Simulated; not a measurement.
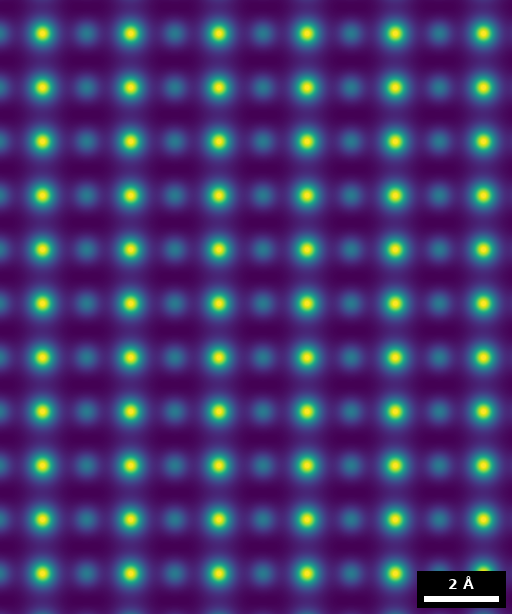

Projected-potential map of TiO. Computed as the sum of neutral-atom potentials (tabulated electron scattering factors, B = 0.8 Å²) projected along the beam and smoothed by 0.25 Å; brighter is more positive.

> Give the net of the columns and its spacings.

The pattern repeats on a rectangular net of 1.5 × 2.4 Å.

> Which plane group does this projection have?

p2mm: mirror lines in two perpendicular directions, with twofold points where they cross.

> How many columns does the smallest repeating cell hold, and how many levels of brightness?

2 columns in the primitive cell of 3.6 Å², with 2 levels of brightness (about 100, 40 % of the brightest, counted from the darkest point).

The crystal is TiO (Fm-3m, No. 225) seen along [211]. Atomic positions: a calculation's starting geometry.

Cost: the calculation behind this (4 atoms in its input) took 6.2 s on 2 threads (processor not recorded). The program was a development build.
